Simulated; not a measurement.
**Geometry relaxation, with input and output: ZnSi$_{31}$ (charge −2) (part 2 of 2)**

ZnSi$_{31}$ (defect cell, 32 atoms in the cell, total charge −2); DFT LDA, scalar-relativistic, plane waves, PAW, no spin polarisation; cutoff 420 eV, 3×3×3 k-mesh, Gaussian smearing of 0.02 eV. The structure derives from a Materials Project entry. It belongs to a series of runs on one base structure; here: Zn on a Si site (a), charge -2, atoms relaxed at the host's cell.

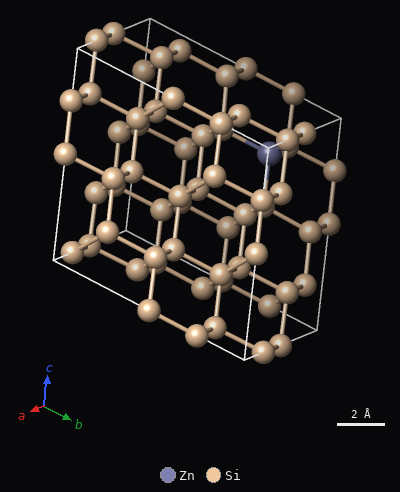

**Figure 1.** The geometry at step 3 of the log (ball-and-stick view of the cell of the calculation, seen slightly off an axis).

## What the program printed, continued
```
--- Charged-cell corrections in eV (Makov–Payne, q = -2.000 e, ε = 13.264) ---
  F (periodic)     = -22100.176539  (uncorrected; the corrections below are reported, never added to it)
  E_corr1          = +0.731387  (monopole, q²α_M/2εL)
  F Makov-Payne    = -22099.445152  (F + E_corr1; no measured alignment; for a localised charge, not one spread in a band: unchecked)
  no potential alignment in this run, which stands beside a crystal: run the host's input off dft write-host-input, and read the two finished runs by dft place-levels (neither reads a slab, a wire or a sheet, whose cell leaves a vacuum)
--- Band table (eV; the first three rows and the last of 14) ---
  k-point 0: bands = ["-5.8370", "-3.9002", "-3.9001", "-3.8342", "-3.8340", "-3.8339", "-3.8071", "-3.8071", "-3.8070", "-3.7218", "-3.7217", "-3.7215", "-2.9236", "-1.6916", "-1.6915", "-1.6662", "-1.6662", "-1.6661", "-1.0833", "-0.6978", "-0.6978", "-0.6976", "-0.5066", "-0.5066", "0.6463", "0.6466", "0.6547", "0.6547", "0.6548", "0.6596", "0.6596", "0.6597", "1.0249", "1.0250", "1.0251", "1.9020", "2.3071", "2.3073", "2.3073", "2.3895", "2.3896", "2.3898", "2.3934", "2.3935", "2.5970", "2.5970", "2.5972", "2.6611", "3.3044", "3.3044", "3.3044", "3.5609", "3.5609", "3.5610", "4.7829", "4.7831", "4.7831", "4.8161", "4.9174", "4.9175", "4.9177", "4.9275", "4.9276", "5.4962", "5.4963", "5.4965", "6.5994", "6.5995", "6.5997", "6.8211", "6.8212", "6.8359", "6.8361", "6.8362", "6.9227", "8.4983", "8.4983", "8.4985", "8.6033", "8.6033", "8.6034", "8.6338", "8.6340", "8.6340", "8.7075", "8.7077", "8.8363", "8.9794", "8.9794", "8.9797", "9.8125", "10.8625", "10.9181", "10.9182", "10.9183", "10.9610", "10.9610", "10.9611", "11.0910", "11.0910", "11.1562"]
  k-point 1: bands = ["-5.5979", "-4.8844", "-4.2900", "-4.2483", "-4.2024", "-4.0454", "-3.5418", "-3.4850", "-3.1528", "-3.1312", "-3.0875", "-2.9506", "-2.7986", "-2.6437", "-2.2379", "-1.6843", "-1.3213", "-0.8399", "-0.8315", "-0.7124", "-0.6039", "-0.5973", "-0.4767", "-0.4377", "-0.3824", "-0.2566", "-0.1560", "-0.0443", "0.1015", "0.6017", "0.6791", "0.8770", "1.0167", "1.0595", "1.5225", "1.7661", "2.3121", "2.5058", "2.5152", "2.5696", "2.5747", "2.6561", "2.7256", "2.8295", "3.0911", "3.1162", "3.2450", "3.3235", "3.5704", "3.7027", "3.7044", "3.7802", "3.8840", "3.8884", "3.9096", "4.0875", "4.1117", "4.1841", "4.4358", "4.4500", "4.5178", "4.7320", "4.8775", "5.0036", "5.1086", "5.5975", "5.7892", "5.8547", "6.4884", "7.0551", "7.3572", "7.4361", "7.7487", "7.8667", "7.8840", "8.6915", "8.7096", "8.7504", "8.7789", "8.7984", "8.8263", "8.8597", "8.8774", "9.0206", "9.0514", "9.0880", "9.1279", "9.1986", "9.3461", "9.4075", "9.5674", "9.6035", "9.6206", "9.7732", "9.7786", "9.8085", "9.8478", "9.9593", "9.9899", "10.1973", "10.2698"]
  k-point 2: bands = ["-5.5979", "-4.8843", "-4.2902", "-4.2483", "-4.2023", "-4.0455", "-3.5417", "-3.4850", "-3.1530", "-3.1312", "-3.0873", "-2.9507", "-2.7985", "-2.6436", "-2.2380", "-1.6844", "-1.3213", "-0.8400", "-0.8314", "-0.7124", "-0.6038", "-0.5974", "-0.4766", "-0.4377", "-0.3824", "-0.2565", "-0.1560", "-0.0443", "0.1016", "0.6016", "0.6792", "0.8771", "1.0166", "1.0595", "1.5224", "1.7661", "2.3121", "2.5059", "2.5153", "2.5696", "2.5747", "2.6560", "2.7256", "2.8294", "3.0911", "3.1163", "3.2451", "3.3235", "3.5705", "3.7027", "3.7044", "3.7801", "3.8840", "3.8885", "3.9097", "4.0874", "4.1117", "4.1841", "4.4359", "4.4499", "4.5177", "4.7322", "4.8774", "5.0034", "5.1087", "5.5975", "5.7892", "5.8549", "6.4882", "7.0551", "7.3572", "7.4361", "7.7488", "7.8666", "7.8841", "8.6916", "8.7095", "8.7504", "8.7788", "8.7985", "8.8262", "8.8596", "8.8773", "9.0205", "9.0514", "9.0880", "9.1279", "9.1988", "9.3462", "9.4076", "9.5674", "9.6034", "9.6204", "9.7733", "9.7787", "9.8084", "9.8481", "9.9592", "9.9898", "10.1972", "10.2699"]
  k-point 13: bands = ["-5.3599", "-4.7365", "-4.6520", "-4.6519", "-4.4726", "-3.9097", "-3.5815", "-3.5788", "-3.5787", "-3.2565", "-2.3607", "-2.3028", "-2.3026", "-2.0258", "-1.5669", "-1.5668", "-1.5535", "-1.2821", "-0.8639", "-0.8638", "-0.8297", "-0.7378", "-0.6529", "-0.6529", "-0.6241", "-0.5188", "-0.5000", "-0.4408", "-0.2832", "-0.2831", "0.4281", "1.3383", "1.8712", "1.9439", "1.9440", "1.9794", "2.2437", "2.3566", "2.3568", "2.5075", "2.5507", "2.5508", "2.5770", "2.7982", "3.0178", "3.1556", "3.1556", "3.2252", "3.7431", "3.7432", "3.8132", "3.9363", "4.0059", "4.0060", "4.2467", "4.3563", "4.3879", "4.3880", "4.5113", "4.5122", "4.6328", "4.6329", "4.9664", "4.9666", "4.9685", "5.0069", "5.5035", "5.8097", "5.8102", "6.8828", "7.8214", "7.8737", "7.9853", "7.9949", "7.9950", "8.0893", "8.2918", "8.2920", "8.3688", "8.7171", "8.8683", "8.9112", "8.9115", "8.9790", "9.4310", "9.5103", "9.5104", "9.5372", "9.5428", "9.5429", "9.5480", "9.6027", "9.6597", "9.6661", "9.6662", "9.7221", "9.9867", "9.9869", "10.0359", "10.0826", "10.5096"]
--- Relaxed structure (4 steps of the walk, 4 accepted, 0 SCFs on fresh bases) ---
  F+E_penalty+E_count = -22100.17653896 eV   max|allowed force component| = 2.792e-3 eV/Å
  atoms:
    - { symbol: Zn, position: [0.25061261525184936, 0.7514515861642647, 0.7508317171448978] }
    - { symbol: Si, position: [-0.002728145899570711, 0.7512479808082566, -0.002744926812341175] }
    - { symbol: Si, position: [0.49705055164045053, 0.4981289427463833, 0.7506767338382918] }
    - { symbol: Si, position: [0.25039325823835096, 0.49810624692825023, -0.0027448619404493863] }
    - { symbol: Si, position: [0.0038062651936141695, 0.5046358143184179, 0.2509942948160634] }
    - { symbol: Si, position: [0.750530649711973, 0.7513759701608008, 0.25074885555187276] }
    - { symbol: Si, position: [0.4970969858508972, 0.7512856835043369, 0.49754241828577117] }
    - { symbol: Si, position: [-0.002729502842436893, -0.00218524565067707, 0.7506653775675163] }
    - { symbol: Si, position: [0.7505215763953996, 0.251331004688997, 0.7507730537885118] }
    - { symbol: Si, position: [0.5034977570704151, 0.25108979470433634, 0.003741956821461015] }
    - { symbol: Si, position: [0.2504724295143015, 0.25130681785052994, 0.2507114509510644] }
    - { symbol: Si, position: [0.00377897473507241, 0.25156866576869497, 0.5040219021411517] }
    - { symbol: Si, position: [0.7506331500570693, 0.5045405266176141, 0.5039614924622919] }
    - { symbol: Si, position: [0.7501564942613281, 0.00438484857048399, 0.0037739000191711614] }
    - { symbol: Si, position: [0.503490520044942, 0.00434833929617115, 0.25045990862557166] }
    - { symbol: Si, position: [0.2504172578252957, -0.002141365426577835, 0.4975187534983679] }
    - { symbol: Si, position: [0.25047458178290155, 0.7512714049894738, 0.504046255238652] }
    - { symbol: Si, position: [0.0037615815570299846, 0.751169238026422, 0.7505987167182778] }
    - { symbol: Si, position: [0.49910369148699646, 0.5013562477964626, 0.5007623514494784] }
    - { symbol: Si, position: [0.25042914601772154, 0.5046303613848233, 0.7506617739217478] }
    - { symbol: Si, position: [0.000537331822615672, 0.5013890835981012, -0.0005829577746145898] }
    - { symbol: Si, position: [0.748999142078501, 0.7512751694079537, 0.0006325518779118442] }
    - { symbol: Si, position: [0.5003920111948217, 0.751217958544657, 0.24920248436356882] }
    - { symbol: Si, position: [0.0005539146264527117, 1.6347953344042487e-5, 0.500812965386854] }
    - { symbol: Si, position: [0.7518122062246645, 0.2526319010651618, 0.5020641627422652] }
    - { symbol: Si, position: [0.500383800271275, 0.24980301587253112, 0.7506120970698] }
    - { symbol: Si, position: [0.2503552711295889, 0.24980584911089943, 0.0005993777399537911] }
    - { symbol: Si, position: [0.0017982582611375856, 0.25265548015641703, 0.2520579813149994] }
    - { symbol: Si, position: [0.7518262199525338, 0.5026697148068503, 0.25205444227591006] }
    - { symbol: Si, position: [0.7490064898066875, 0.0012222942348740112, 0.7506780898313214] }
    - { symbol: Si, position: [0.49721680450851224, -0.0018571676735671672, -0.002480660351854652] }
    - { symbol: Si, position: [0.2503619129296082, 0.001200813175311819, 0.24921338753651365] }
```

## Trajectory as extended XYZ (Å, eV, eV/Å), 4 frames, from step=1 to step=4
```
32
Lattice="-5.4019 -5.4019 5.4019 5.4019 -5.4019 -5.4019 5.4019 5.4019 5.4019" Properties=species:S:1:pos:R:3:forces:R:3 step=1 energy=-22100.13150
Zn    6.7796   -1.3777    1.3749   -0.0147   0.0239  -0.1815
Si    4.0554   -4.0588   -4.0768   -0.1034  -0.0657  -0.2600
Si    4.0592   -1.3302    4.0496   -0.0204   0.1182   0.0488
Si    1.3326   -4.0581   -1.3536   -0.1363   0.0152   0.0209
Si    4.0594   -1.3793   -1.3495   -0.0475  -0.0884  -0.0523
Si    1.3576   -6.7577    1.3502    0.0044  -0.0076  -0.0080
Si    4.0607   -4.0536    1.3252    0.0166  -0.0027  -0.1863
Si    4.0566    4.0717    4.0522   -0.0532   0.1903  -0.0035
Si    1.3576   -1.3557    6.7526    0.0036   0.0058   0.0057
Si   -1.3463   -4.0534    1.3734    0.2114  -0.1727   0.0054
Si    1.3575   -1.3554    1.3502    0.0031  -0.0026   0.0017
Si    4.0608    1.3427    1.3735    0.0410  -0.0542   0.1807
Si    1.3802   -4.0584    4.0529   -0.0584   0.2246  -0.2366
Si   -4.0207   -4.0533    4.0480    0.2345   0.0454  -0.0470
Si   -1.3447   -1.3792    4.0497    0.1939  -0.0044   0.1542
Si    1.3325    1.3485    4.0527   -0.1070  -0.0525  -0.0803
Si    5.4220   -2.6926   -0.0024    0.0973   0.0855   0.2977
Si    8.0652   -0.0049   -0.0157    0.3024  -0.3040   0.4748
Si    2.7161   -2.6994    2.6941   -0.1001  -0.0197   0.0179
Si    5.4305   -0.0310    2.6916   -0.0003   0.0387  -0.1342
Si    2.7013   -2.7140   -2.7082    0.0401   0.0911   0.0244
Si    0.0130   -8.1008   -0.0090   -0.0245  -0.0215   0.1098
Si    2.7007   -5.4129   -0.0088    0.0031   0.0220   0.1081
Si    2.7022    2.7021    2.7083    0.0483  -0.0336  -0.0998
Si    0.0138   -2.7133    5.4090   -0.0225   0.0987  -0.0102
Si    2.6996    0.0041    5.4083   -0.0002  -0.0887  -0.0167
Si   -0.0013   -2.6983    0.0056    0.0887  -0.0147  -0.0169
Si    2.7154   -0.0110    0.0057   -0.1071   0.0233  -0.0203
Si    0.0128   -5.4134    2.7076   -0.0225   0.0122  -0.1135
Si    0.0137    0.0044    8.0950   -0.0166  -0.0961   0.0159
Si   -2.6545   -2.7019    2.6964   -0.5485   0.0216  -0.0117
Si   -0.0015   -0.0110    2.6932    0.0947   0.0125   0.0127
32
Lattice="-5.4019 -5.4019 5.4019 5.4019 -5.4019 -5.4019 5.4019 5.4019 5.4019" Properties=species:S:1:pos:R:3:forces:R:3 step=2 energy=-22100.17113
Zn    6.7693   -1.3677    1.3660   -0.0068   0.0186  -0.0992
Si    4.0559   -4.0585   -4.0866   -0.0320  -0.0255  -0.0716
Si    4.0588   -1.3196    4.0520   -0.0134   0.0211   0.0073
Si    1.3229   -4.0561   -1.3537   -0.0282   0.0046   0.0061
Si    4.0618   -1.3863   -1.3484   -0.0161  -0.0227  -0.0226
Si    1.3606   -6.7617    1.3495   -0.0005   0.0008   0.0016
Si    4.0599   -4.0569    1.3150    0.0005   0.0106  -0.0469
Si    4.0558    4.0820    4.0509   -0.0119   0.0449   0.0056
Si    1.3602   -1.3561    6.7544   -0.0003   0.0007  -0.0001
Si   -1.3422   -4.0566    1.3813    0.0601  -0.0543  -0.0116
Si    1.3583   -1.3568    1.3497    0.0019  -0.0011   0.0018
Si    4.0623    1.3408    1.3787    0.0163  -0.0113   0.0576
Si    1.3914   -4.0579    4.0510   -0.0396   0.0790  -0.0810
Si   -4.0130   -4.0545    4.0487    0.0724   0.0193  -0.0170
Si   -1.3420   -1.3874    4.0511    0.0562   0.0100   0.0524
Si    1.3223    1.3489    4.0492   -0.0152  -0.0198  -0.0217
Si    5.4260   -2.6894    0.0125    0.0436   0.0387   0.0996
Si    8.0806   -0.0173    0.0072    0.0880  -0.1151   0.1631
Si    2.7188   -2.6978    2.6922   -0.0215  -0.0166   0.0179
Si    5.4284   -0.0268    2.6850    0.0025   0.0142  -0.0369
Si    2.7040   -2.7142   -2.7075    0.0094   0.0217   0.0129
Si    0.0139   -8.0999   -0.0088   -0.0117  -0.0101   0.0220
Si    2.6973   -5.4147   -0.0100    0.0170   0.0101   0.0209
Si    2.7057    2.7001    2.7070    0.0032  -0.0058  -0.0207
Si    0.0180   -2.7134    5.4105   -0.0145   0.0206  -0.0202
Si    2.6959    0.0065    5.4093    0.0191  -0.0301  -0.0147
Si   -0.0028   -2.6957    0.0060    0.0287  -0.0154  -0.0127
Si    2.7144   -0.0129    0.0061   -0.0276   0.0119  -0.0159
Si    0.0179   -5.4171    2.7060   -0.0133   0.0153  -0.0170
Si    0.0155    0.0040    8.0929   -0.0157  -0.0301   0.0151
Si   -2.6873   -2.6957    2.6891   -0.1778   0.0024   0.0074
Si   -0.0018   -0.0133    2.6896    0.0273   0.0130   0.0186
32
Lattice="-5.4019 -5.4019 5.4019 5.4019 -5.4019 -5.4019 5.4019 5.4019 5.4019" Properties=species:S:1:pos:R:3:forces:R:3 step=3 energy=-22100.17654
Zn    6.7615   -1.3571    1.3504   -0.0017   0.0017   0.0002
Si    4.0581   -4.0583   -4.0878   -0.0009  -0.0014   0.0002
Si    4.0609   -1.3208    4.0493    0.0007  -0.0008  -0.0005
Si    1.3233   -4.0582   -1.3530    0.0019  -0.0014   0.0000
Si    4.0613   -1.3907   -1.3496    0.0003  -0.0001  -0.0003
Si    1.3591   -6.7587    1.3500   -0.0005   0.0006  -0.0004
Si    4.0608   -4.0560    1.3146    0.0004   0.0019  -0.0009
Si    4.0580    4.0816    4.0521   -0.0007  -0.0020   0.0005
Si    1.3590   -1.3563    6.7522   -0.0003   0.0006  -0.0010
Si   -1.3433   -4.0560    1.3837   -0.0011   0.0012   0.0019
Si    1.3588   -1.3563    1.3498    0.0004   0.0000  -0.0004
Si    4.0612    1.3433    1.3842    0.0001  -0.0001   0.0010
Si    1.3930   -4.0580    4.0517    0.0010  -0.0024   0.0015
Si   -4.0082   -4.0556    4.0490   -0.0006   0.0011   0.0006
Si   -1.3434   -1.3903    4.0493   -0.0017  -0.0009  -0.0001
Si    1.3233    1.3464    4.0519    0.0017   0.0012   0.0005
Si    5.4281   -2.6885    0.0176    0.0015   0.0011   0.0008
Si    8.0921   -0.0234    0.0172    0.0000  -0.0006   0.0006
Si    2.7173   -2.6993    2.6929    0.0002  -0.0002   0.0006
Si    5.4282   -0.0238    2.6819    0.0021  -0.0022  -0.0017
Si    2.7024   -2.7145   -2.7087   -0.0002  -0.0001   0.0000
Si    0.0157   -8.1010   -0.0089   -0.0014  -0.0005  -0.0007
Si    2.7011   -5.4149   -0.0088    0.0021   0.0015  -0.0007
Si    2.7025    2.7023    2.7083   -0.0006   0.0006   0.0004
Si    0.0156   -2.7138    5.4087   -0.0006  -0.0010  -0.0014
Si    2.7011    0.0023    5.4084    0.0022  -0.0007  -0.0013
Si    0.0003   -2.6986    0.0062   -0.0003  -0.0016  -0.0002
Si    2.7167   -0.0129    0.0065    0.0007   0.0006  -0.0006
Si    0.0157   -5.4151    2.7075   -0.0005   0.0013   0.0014
Si    0.0156    0.0024    8.0946   -0.0012  -0.0006   0.0008
Si   -2.7094   -2.6893    2.6826   -0.0027   0.0027  -0.0022
Si    0.0003   -0.0127    2.6922   -0.0003   0.0004   0.0017
32
Lattice="-5.4019 -5.4019 5.4019 5.4019 -5.4019 -5.4019 5.4019 5.4019 5.4019" Properties=species:S:1:pos:R:3:forces:R:3 step=4 energy=-22100.17654
Zn    6.7615   -1.3571    1.3504   -0.0017   0.0018   0.0001
Si    4.0581   -4.0583   -4.0878   -0.0009  -0.0014   0.0001
Si    4.0609   -1.3208    4.0493    0.0007  -0.0008  -0.0005
Si    1.3233   -4.0582   -1.3530    0.0019  -0.0014   0.0000
Si    4.0613   -1.3907   -1.3496    0.0002  -0.0001  -0.0003
Si    1.3591   -6.7587    1.3500   -0.0005   0.0006  -0.0005
Si    4.0608   -4.0560    1.3146    0.0004   0.0019  -0.0010
Si    4.0580    4.0816    4.0521   -0.0007  -0.0020   0.0005
Si    1.3590   -1.3563    6.7522   -0.0003   0.0006  -0.0010
Si   -1.3433   -4.0560    1.3837   -0.0011   0.0011   0.0019
Si    1.3588   -1.3563    1.3498    0.0004   0.0000  -0.0004
Si    4.0612    1.3433    1.3842    0.0001  -0.0001   0.0010
Si    1.3930   -4.0580    4.0517    0.0010  -0.0024   0.0014
Si   -4.0082   -4.0556    4.0490   -0.0006   0.0011   0.0006
Si   -1.3434   -1.3903    4.0493   -0.0017  -0.0008   0.0000
Si    1.3233    1.3464    4.0519    0.0017   0.0012   0.0005
Si    5.4281   -2.6885    0.0176    0.0015   0.0011   0.0008
Si    8.0921   -0.0234    0.0172    0.0001  -0.0005   0.0005
Si    2.7173   -2.6993    2.6929    0.0002  -0.0002   0.0006
Si    5.4282   -0.0238    2.6819    0.0022  -0.0022  -0.0016
Si    2.7024   -2.7145   -2.7087   -0.0002  -0.0001   0.0000
Si    0.0157   -8.1010   -0.0089   -0.0015  -0.0005  -0.0007
Si    2.7011   -5.4149   -0.0088    0.0021   0.0015  -0.0007
Si    2.7025    2.7023    2.7083   -0.0006   0.0006   0.0004
Si    0.0156   -2.7138    5.4087   -0.0006  -0.0010  -0.0014
Si    2.7011    0.0023    5.4084    0.0021  -0.0006  -0.0013
Si    0.0003   -2.6986    0.0062   -0.0003  -0.0016  -0.0002
Si    2.7167   -0.0129    0.0065    0.0007   0.0006  -0.0006
Si    0.0157   -5.4151    2.7075   -0.0005   0.0013   0.0014
Si    0.0156    0.0024    8.0946   -0.0012  -0.0007   0.0008
Si   -2.7094   -2.6893    2.6826   -0.0028   0.0028  -0.0022
Si    0.0003   -0.0127    2.6922   -0.0003   0.0004   0.0017
```

## Key numbers

| quantity | value |
| --- | --- |
| outcome | converged |
| electrons treated | 138 |
| free energy | −22100.1765 eV |
| Fermi energy | 6.711 eV |
| gap on the k-point mesh | 0.22 eV |
| final volume | 630.54 Å³ |
| largest force (length of the vector) at the end | 0.005 eV/Å |
| hardware | 4 threads of Intel Xeon @ 2.10GHz (Emerald Rapids), 189 GiB of memory available, shared host |
| wall time | 2.8 min (CPU time 10 min) |
| peak memory | 1.9 GiB |
